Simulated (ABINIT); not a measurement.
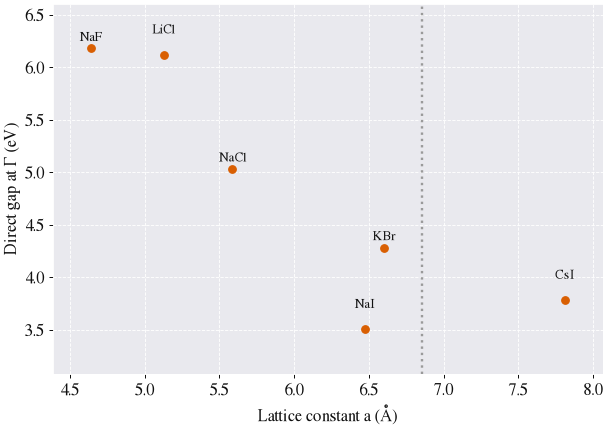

Direct gap at Γ, for seven rocksalt crystals against the lattice constant, each in its database cell. All by ABINIT with PBEsol, without spin-orbit coupling, no moments; potentials: PseudoDojo NC SR PBEsol v0.4.1 standard (NaF, NaI, KBr, RbBr and CsI); JTH PAW PBE v2.0 (LiCl and NaCl).

| compound | a (Å) | k mesh | Γ (eV) |
| --- | --- | --- | --- |
| NaF | 4.640 | 10×10×10 | 6.18 |
| LiCl | 5.130 | 12×12×12 | 6.12 |
| NaCl | 5.588 | 10×10×10 | 5.03 |
| NaI | 6.473 | 7×7×7 | 3.51 |
| KBr | 6.600 | 7×7×7 | 4.28 |
| CsI | 7.810 | 4×4×4 | 3.78 |

**RbBr (a = 6.854 Å, dotted line) is left out. Estimate its value at Γ.**

A straight line through the other values at Γ gives 4.09 eV. The run gives 4.21 eV at Γ, so the line is within 0.12 eV, though it misses the compounds that it was fitted to by up to 0.93 eV.

**Does the value at Γ follow the lattice constant?**

Loosely: it tends to fall by about 0.9 eV per Å (correlation −0.89). More than one element changes from compound to compound, so size isn't the only cause. The lowest value is 3.51 eV (NaI) and the highest 6.18 eV (NaF).

LDA, GGA and most meta-GGA functionals understate gaps. Spin-orbit coupling is left out, which matters for Cs, I and Br. LiCl and NaCl: the PAW data sets were made with another functional. NaCl: the cell is a database's computed one. The usual form of CsI is CsCl-type. The cells aren't all at rest for this functional, so they lie at different pressures.

Time and hardware: 7 timed runs behind this (PBEsol single point; inputs of 2 atoms) took 9.2 to 52 s of wall time each (median 25 s), on 1 to 4 threads or MPI ranks of various Arm Neoverse and Intel Xeon processors. Launch command of the longest: `abinit run.abi > log 2>&1`. The hosts were shared with other jobs.
